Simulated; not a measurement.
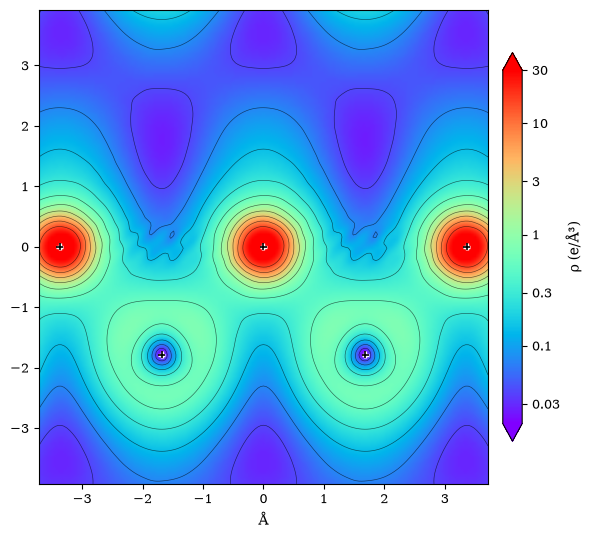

The valence electron density on a plane through atoms (crosses mark nuclei in the plane).

All numbers below come from DFT r2SCAN, scalar-relativistic, plane waves, PAW.

Candidates:
A. GaP, a = 3.37 Å, b = 3.37 Å, c = 7.14 Å, α = 90.00°, β = 90.00°, γ = 90.00°. Space group I-4m2.
B. Al$_{2}$Cu, a = 4.09 Å, b = 4.09 Å, c = 2.85 Å, α = 90.00°, β = 90.00°, γ = 90.00°. Space group P4/mmm; a cell that goes back to a database of computed crystals (as listed there, or changed since), not necessarily the ambient phase; computed without spin polarisation.

Question: Which candidate gave the map?

Answer: Candidate A: GaP on the (010) plane of the conventional cell, which holds Ga and P. Ga–P (2.45 Å): ρ is about 0.46 e/Å³ halfway.

Of two timed runs behind this (inputs of 2 to 3 atoms), the shorter needed 31 s of wall time and the longer 79 s, on one thread of Arm Neoverse V2 or Intel Xeon at 2.5 GHz (Skylake/Cascade Lake). The hosts were shared, so the times are rough. The program was a development build.
